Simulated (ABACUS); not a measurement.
## Electronic-structure run, with input and output: Dy

The run: band-structure run of Dy (P6₃/mmc, 2 atoms in the cell). Method and program: Kohn-Sham DFT of a periodic cell, PBE, PseudoDojo NC SR 0.4.1 PBE standard, lanthanides 3+ (f in core), no spin polarisation (ABACUS 3.10.1).

The structure derives from an entry of the Crystallography Open Database. It belongs to a series of runs on one base structure; here: bands on the converged density.

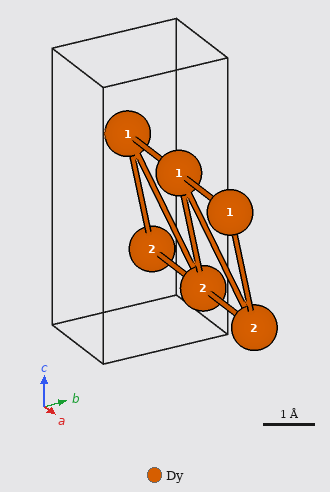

Figure 1. The structure (ball-and-stick view of the cell of the calculation, repeated 3 × 1 × 1, seen slightly off an axis; atoms are numbered from 1 in the order of the input). Near neighbours in the crystal (not all of them lie inside the picture): Dy has 12 Dy at 3.50 to 3.59 Å.

## Key numbers

| quantity | value |
| --- | --- |
| outcome | converged |
| space group (tolerance 0.01 Å) | P6₃/mmc (194) |
| electrons treated | 22 |
| Fermi energy of the self-consistent step | 10.276 eV |
| hardware | 4 threads of Intel Xeon @ 2.90GHz (Ice Lake), 16 GiB of memory available, shared host |
| wall time | 1.4 s (CPU time 5.5 s) |
| peak memory | 0.4 GiB |

## Remarks

Points of doubt noted for this run: f electrons in core; home made orbitals.

## Input
```
INPUT_PARAMETERS
suffix              Dy
calculation         nscf
basis_type          lcao
pseudo_dir          ./
orbital_dir         ./
symmetry            -1
dft_functional      pbe
ecutwfc             100.0
pseudo_rcut         10
nspin               1
nbands              21
ks_solver           scalapack_gvx
smearing_method     fd
smearing_sigma      0.00367493
scf_thr             1e-07
scf_nmax            100
mixing_type         broyden
mixing_beta         0.7
init_chg            file
out_band            1
```

## File STRU
```
ATOMIC_SPECIES
Dy 162.5000 Dy.upf

NUMERICAL_ORBITAL
Dy_confined-atom_8au_3s2p2d1f.orb

LATTICE_CONSTANT
1.8897261246

LATTICE_VECTORS
3.5903000000 0.0000000000 0.0000000000
-1.7951500000 3.1092910072 0.0000000000
0.0000000000 0.0000000000 5.6475000000

ATOMIC_POSITIONS
Direct

Dy
0.0
2
0.6666666667 0.3333333333 0.7500000000 1 1 1
0.3333333333 0.6666666667 0.2500000000 1 1 1
```

## File KPT
```
K_POINTS
12
Line
0.00000000 0.00000000 0.00000000 10 // G
0.50000000 0.00000000 0.00000000 10 // M
0.33333333 0.33333333 0.00000000 10 // K
0.00000000 0.00000000 0.00000000 10 // G
0.00000000 0.00000000 0.50000000 10 // A
0.50000000 0.00000000 0.50000000 10 // L
0.33333333 0.33333333 0.50000000 10 // H
0.00000000 0.00000000 0.50000000 1 // A
0.50000000 0.00000000 0.50000000 10 // L
0.50000000 0.00000000 0.00000000 1 // M
0.33333333 0.33333333 0.00000000 10 // K
0.33333333 0.33333333 0.50000000 1 // H
```

Launch command:
```bash
OMP_NUM_THREADS=1 mpirun -np 4 abacus > log
```

## What the program printed
```
ABACUS v3.10.1

               Atomic-orbital Based Ab-initio Computation at UStc

 ------------------------------------------------------------------------------------

 READING GENERAL INFORMATION
                           global_out_dir = OUT.Dy/
                           global_in_card = INPUT
                               pseudo_dir = ./
                              orbital_dir = ./
                                    DSIZE = 4
                                    GSIZE = 1

 READING UNITCELL INFORMATION
                                    ntype = 1
                  lattice constant (Bohr) = 1.88973
              lattice constant (Angstrom) = 1

 READING ATOM TYPE 1
                               atom label = Dy
                      L=0, number of zeta = 3
                      L=1, number of zeta = 2
                      L=2, number of zeta = 2
                      L=3, number of zeta = 1
             number of atom for this type = 2

                        TOTAL ATOM NUMBER = 2
DIRECT COORDINATES
    atom                   x                   y                   z     mag                  vx                  vy                  vz
taud_Dy1            0.6666666667        0.3333333333        0.7500000000  0.0000        0.0000000000        0.0000000000        0.0000000000
taud_Dy2            0.3333333333        0.6666666667        0.2500000000  0.0000        0.0000000000        0.0000000000        0.0000000000

                          Volume (Bohr^3) = 425.446
                             Volume (A^3) = 63.0446

 Lattice vectors: (Cartesian coordinate: in unit of a_0)
              +3.5903                  +0                  +0
             -1.79515            +3.10929                  +0
                   +0                  +0             +5.6475
 Reciprocal vectors: (Cartesian coordinate: in unit of 2 pi/a_0)
            +0.278528           +0.160808                  -0
                   -0           +0.321617                  -0
                   +0                  -0           +0.177069
 The esolver type has been set to : ksdft_lcao

                PAO radial cut off (Bohr) = 10

 Read in pseudopotential file is Dy.upf
                     pseudopotential type = NC
          exchange-correlation functional = PBE
                 nonlocal core correction = 1
                        valence electrons = 11
                                     lmax = 3
                           number of zeta = 4
                     number of projectors = 7
                           L of projector = 0
                           L of projector = 0
                           L of projector = 1
                           L of projector = 1
                           L of projector = 2
                           L of projector = 2
                           L of projector = 3
     initial pseudo atomic orbital number = 20

 SETUP THE ELECTRONS NUMBER
            electron number of element Dy = 11
      total electron number of element Dy = 22
            AUTOSET number of electrons:  = 22
                           occupied bands = 11
                                   NLOCAL = 52
                                   NBANDS = 21
                                   NBANDS = 21
                                   NLOCAL = 52

 SETUP THE PLANE WAVE BASIS
 energy cutoff for charge/potential (unit:Ry) = 400
            fft grid for charge/potential = [ 45, 45, 72 ]
                        fft grid division = [ 5, 5, 3 ]
        big fft grid for charge/potential = [ 9, 9, 24 ]
                                     nbxx = 486
                                     nrxx = 36450

 SETUP PLANE WAVES FOR CHARGE/POTENTIAL
                    number of plane waves = 57487
                         number of sticks = 1273

 PARALLEL PW FOR CHARGE/POTENTIAL
     PROC   COLUMNS(POT)             PW
        1            318          14372
        2            317          14371
        3            319          14371
        4            319          14373
 --------------- sum -------------------
        4           1273          57487
                            number of |g| = 2415
                                  max |g| = 36.1697
                                  min |g| = 0

----------- Double Check Mixing Parameters Begin ------------
mixing_type: broyden
mixing_beta: 0.7
mixing_gg0: 1
mixing_gg0_min: 0.1
mixing_ndim: 8
----------- Double Check Mixing Parameters End ------------

 SETUP K-POINTS
                                    nspin = 1
                                   nkstot = 93
K-POINTS DIRECT COORDINATES
 KPOINTS    DIRECT_X    DIRECT_Y    DIRECT_Z  WEIGHT
       1  0.00000000  0.00000000  0.00000000  1.0000
       2  0.05000000  0.00000000  0.00000000  1.0000
       3  0.10000000  0.00000000  0.00000000  1.0000
       4  0.15000000  0.00000000  0.00000000  1.0000
       5  0.20000000  0.00000000  0.00000000  1.0000
       6  0.25000000  0.00000000  0.00000000  1.0000
       7  0.30000000  0.00000000  0.00000000  1.0000
       8  0.35000000  0.00000000  0.00000000  1.0000
       9  0.40000000  0.00000000  0.00000000  1.0000
      10  0.45000000  0.00000000  0.00000000  1.0000
      11  0.50000000  0.00000000  0.00000000  1.0000
      12  0.48333333  0.03333333  0.00000000  1.0000
      13  0.46666667  0.06666667  0.00000000  1.0000
      14  0.45000000  0.10000000  0.00000000  1.0000
      15  0.43333333  0.13333333  0.00000000  1.0000
      16  0.41666666  0.16666666  0.00000000  1.0000
      17  0.40000000  0.20000000  0.00000000  1.0000
      18  0.38333333  0.23333333  0.00000000  1.0000
      19  0.36666666  0.26666666  0.00000000  1.0000
      20  0.35000000  0.30000000  0.00000000  1.0000
      21  0.33333333  0.33333333  0.00000000  1.0000
      22  0.30000000  0.30000000  0.00000000  1.0000
      23  0.26666666  0.26666666  0.00000000  1.0000
      24  0.23333333  0.23333333  0.00000000  1.0000
      25  0.20000000  0.20000000  0.00000000  1.0000
      26  0.16666666  0.16666666  0.00000000  1.0000
      27  0.13333333  0.13333333  0.00000000  1.0000
      28  0.10000000  0.10000000  0.00000000  1.0000
      29  0.06666667  0.06666667  0.00000000  1.0000
      30  0.03333333  0.03333333  0.00000000  1.0000
[... 63 further k points ...]

           k-point number in this process = 93
       minimum distributed K point number = 93

[... K-POINTS CARTESIAN COORDINATES: 93 rows ...]

[... K-POINTS DIRECT COORDINATES: 93 rows ...]

 SETUP PLANE WAVES FOR WAVE FUNCTIONS
     energy cutoff for wavefunc (unit:Ry) = 100
              fft grid for wave functions = [ 45, 45, 72 ]
                    number of plane waves = 8809
                         number of sticks = 361

 PARALLEL PW FOR WAVE FUNCTIONS
     PROC   COLUMNS(POT)             PW
        1             91           2207
        2             90           2202
        3             90           2200
        4             90           2200
 --------------- sum -------------------
        4            361           8809

 SET NONLOCAL PSEUDOPOTENTIAL PROJECTORS
 max number of nonlocal projetors among all species is 7

 -------------------------------------------
 NONSELF-CONSISTENT
 -------------------------------------------

 SETUP SEARCHING RADIUS FOR PROGRAM TO SEARCH ADJACENT ATOMS
                  longest orb rcut (Bohr) = 8
   longest nonlocal projector rcut (Bohr) = 2.54
                     search radius (Bohr) = 21.1
              searching radius is (Bohr)) = 21.1
         searching radius unit is (Bohr)) = 1.89
                         PeriodicBoundary = 1
                        Radius(unit:lat0) = 11.2
                                   glayer = [ 5, 5, 3 ]
                             glayer_minus = [ 4, 4, 2 ]

Find the coordinate range of the input atom(unit:lat0).
                                  min_tau = [ -21.5, -11.4, -9.88 ]
                                  max_tau = [ 23.3, 14.5, 15.5 ]
                                BoxNumber = [ 9, 9, 5 ]

 SETUP EXTENDED REAL SPACE GRID FOR GRID INTEGRATION
                          real space grid = [ 45, 45, 72 ]
                 big cell numbers in grid = [ 9, 9, 24 ]
             meshcell numbers in big cell = [ 5, 5, 3 ]
                        extended fft grid = [ 13, 13, 18 ]
                dimension of extened grid = [ 36, 36, 61 ]
                            UnitCellTotal = 75
              Atom number in sub-FFT-grid = 2
    Local orbitals number in sub-FFT-grid = 52
                                ParaV.nnr = 31434
                                 init_chg = file
 try to read charge from file
 Read in the charge density: OUT.Dy//Dy-CHARGE-DENSITY.restart

 LCAO ALGORITHM --------------- ION=   1  ELEC=   1--------------------------------
[... levels at 93 k points of this process ...]

 Density error is 0.00000000000
----------------------------------------------------------
     Energy           Rydberg                 eV
----------------------------------------------------------
 E_KohnSham     -173.6511412881      -2362.6449857206
 E_KS(sigma->0) -173.6500212947      -2362.6297474290
 E_Harris       -173.6511412881      -2362.6449857206
 E_band         -18.4296062977       -250.7476575459
 E_one_elec     -36.7891366180       -500.5418825049
 E_Hartree      23.8948713927        325.1064039176
 E_xc           -43.6941229459       -594.4890411763
 E_Ewald        -117.0605131301      -1592.6899893737
 E_entropy(-TS) -0.0022399867        -0.0304765832
 E_descf        0.0000000000         0.0000000000
 E_exx          0.0000000000         0.0000000000
 E_Fermi        0.7615068219         10.3608318441
----------------------------------------------------------

 charge density convergence is achieved
 final etot is -2362.6449857 eV
 EFERMI = 10.360831844 eV

 STATE ENERGY(eV) AND OCCUPATIONS    NSPIN == 1
 1/93 kpoint (Cartesian) = 0.0000 0.0000 0.0000 (1814 pws)
       1       -37.1959      0.0215054
       2       -37.1316      0.0215054
       3       -13.3527      0.0215054
       4       -12.7722      0.0215054
       5       -12.7722      0.0215054
       6       -12.6634      0.0215054
       7       -12.6634      0.0215054
       8       -12.6220      0.0215054
       9        5.18217      0.0215054
      10        8.11620      0.0215054
      11        11.6145    2.77618e-13
      12        12.1325    8.79326e-18
      13        12.1325    8.79326e-18
      14        12.4572    1.32859e-20
      15        12.8280    8.00603e-24
      16        12.8280    8.00603e-24
      17        13.3564    2.05793e-28
      18        13.3564    2.05793e-28
      19        15.5930    7.69524e-48
      20        15.5930    7.69524e-48
      21        18.4636    8.96201e-73

 2/93 kpoint (Cartesian) = 0.013926 0.0080404 0.0000 (1808 pws)
       1       -37.1948      0.0215054
       2       -37.1312      0.0215054
       3       -13.3472      0.0215054
       4       -12.7836      0.0215054
       5       -12.7761      0.0215054
       6       -12.6755      0.0215054
       7       -12.6648      0.0215054
       8       -12.6245      0.0215054
       9        5.24249      0.0215054
      10        8.17566      0.0215054
      11        11.5300    1.50397e-12
      12        11.9421    3.95737e-16
      13        12.1894    2.81587e-18
      14        12.6042    7.03132e-22
      15        12.7568    3.31970e-23
      16        12.8828    2.67435e-24
      17        13.2637    1.31333e-27
      18        13.2925    7.38257e-28
      19        15.6469    2.62179e-48
      20        15.7550    3.01460e-49
      21        18.4979    4.51472e-73

 3/93 kpoint (Cartesian) = 0.027853 0.016081 0.0000 (1804 pws)
       1       -37.1916      0.0215054
       2       -37.1300      0.0215054
       3       -13.3312      0.0215054
       4       -12.8168      0.0215054
       5       -12.7872      0.0215054
       6       -12.7103      0.0215054
       7       -12.6692      0.0215054
       8       -12.6322      0.0215054
       9        5.42028      0.0215054
      10        8.34779      0.0215054
      11        11.3013    1.45689e-10
      12        11.6099    3.04399e-13
      13        12.3595    9.37809e-20
      14        12.5494    2.10182e-21
      15        12.8492    5.23482e-24
      16        13.0462    1.01836e-25
      17        13.0526    8.95179e-26
      18        13.1245    2.12826e-26
      19        15.7852    1.64910e-49
      20        16.1670    7.95941e-53
      21        18.5577    1.36713e-73

 4/93 kpoint (Cartesian) = 0.041779 0.024121 0.0000 (1802 pws)
       1       -37.1865      0.0215054
       2       -37.1283      0.0215054
       3       -13.3053      0.0215054
       4       -12.8685      0.0215054
       5       -12.8042      0.0215054
       6       -12.7636      0.0215054
       7       -12.6764      0.0215054
       8       -12.6450      0.0215054
       9        5.70606      0.0215054
      10        8.61117      0.0215054
      11        10.9820    8.64601e-08
      12        11.2490    4.14793e-10
      13        12.2856    4.11485e-19
      14        12.6405    3.40246e-22
      15        12.8122    1.09774e-23
      16        12.8992    1.92476e-24
      17        13.1158    2.53006e-26
      18        13.3145    4.75869e-28
      19        15.9615    4.84763e-51
      20        16.7137    1.41990e-57
      21        18.5559    1.41696e-73

 5/93 kpoint (Cartesian) = 0.055706 0.032162 0.0000 (1802 pws)
       1       -37.1799      0.0215054
       2       -37.1263      0.0215054
       3       -13.2709      0.0215054
       4       -12.9338      0.0215054
       5       -12.8289      0.0215054
       6       -12.8250      0.0215054
       7       -12.6859      0.0215054
       8       -12.6629      0.0215054
       9        6.08389      0.0215054
      10        8.91904      0.0215054
      11        10.6251    0.000108306
      12        10.9145    3.34095e-07
      13        12.0230    7.85492e-17
      14        12.5815    1.10575e-21
      15        12.6570    2.44290e-22
      16        13.0277    1.47490e-25
      17        13.4305    4.67809e-29
      18        13.6783    3.29372e-31
      19        16.1371    1.44570e-52
      20        17.3202    7.65456e-63
      21        18.4394    1.45412e-72

 6/93 kpoint (Cartesian) = 0.069632 0.040202 0.0000 (1801 pws)
       1       -37.1723      0.0215054
       2       -37.1243      0.0215054
       3       -13.2297      0.0215054
       4       -13.0061      0.0215054
       5       -12.8993      0.0215054
       6       -12.8474      0.0215054
       7       -12.6969      0.0215054
       8       -12.6857      0.0215054
       9        6.53088      0.0215054
      10        9.18057      0.0215054
      11        10.2723      0.0183772
      12        10.6653    4.86727e-05
      13        11.8417    2.95026e-15
      14        12.3743    6.97605e-20
      15        12.4247    2.54918e-20
      16        13.5131    8.95505e-30
      17        13.8041    2.65800e-32
      18        14.1199    4.80492e-35
      19        16.2895    6.86856e-54
      20        17.9390    3.22950e-68
      21        18.2210    1.14917e-70

[... levels at 87 further k points ...]

 --------------------------------------------
 !FINAL_ETOT_IS -2362.644985720596 eV
 --------------------------------------------

 Output bands in file: OUT.Dy/BANDS_1.dat
```
